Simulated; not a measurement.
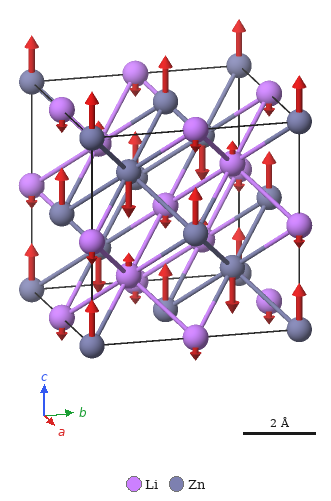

Lattice vibrations of solid LiZn, space group Fd-3m (No. 227), at the zone centre. The optical levels lie at 147 (×3), 283 (×3), 415 (×3) cm⁻¹. One mode is drawn. The red arrows are the displacements of the atoms (eigenvector over the root of the mass), of arbitrary overall length and sign. The picture is a ball-and-stick view of the conventional cell (4 times the calculation's cell), seen slightly off an axis. Lengths and directions refer to the drawn axes.

Method: DFT PBEsol, scalar-relativistic, plane waves, PAW. Settings: plane-wave cutoff 420 eV; k-point mesh 12 × 12 × 12; occupations fermi dirac; smearing width 0.15 eV; no spin polarisation.

The frequencies depend somewhat on the k-mesh and the smearing.

To which level does it belong?

Answer. The level at 147 cm⁻¹. This is the T₂g mode (triply degenerate; one member of the set is drawn), the lowest optical level, Raman-active by symmetry. All motion is along c; atoms of one kind move against one another, with no net shift of any sublattice; the kinetic energy is shared as Zn 99 %, Li 1 %.

A run of the PBEsol phonon calculation behind this took 63 s (wall time) on one thread of Arm Neoverse V1, with a peak memory of 0.87 GiB. The command was `dft run input.yaml --threads 1 --pin off --max-ram 3072MiB --backend cpu --events-out ev --progress --plain --runs-dir out`. The host was shared with other jobs. The program was a development build.
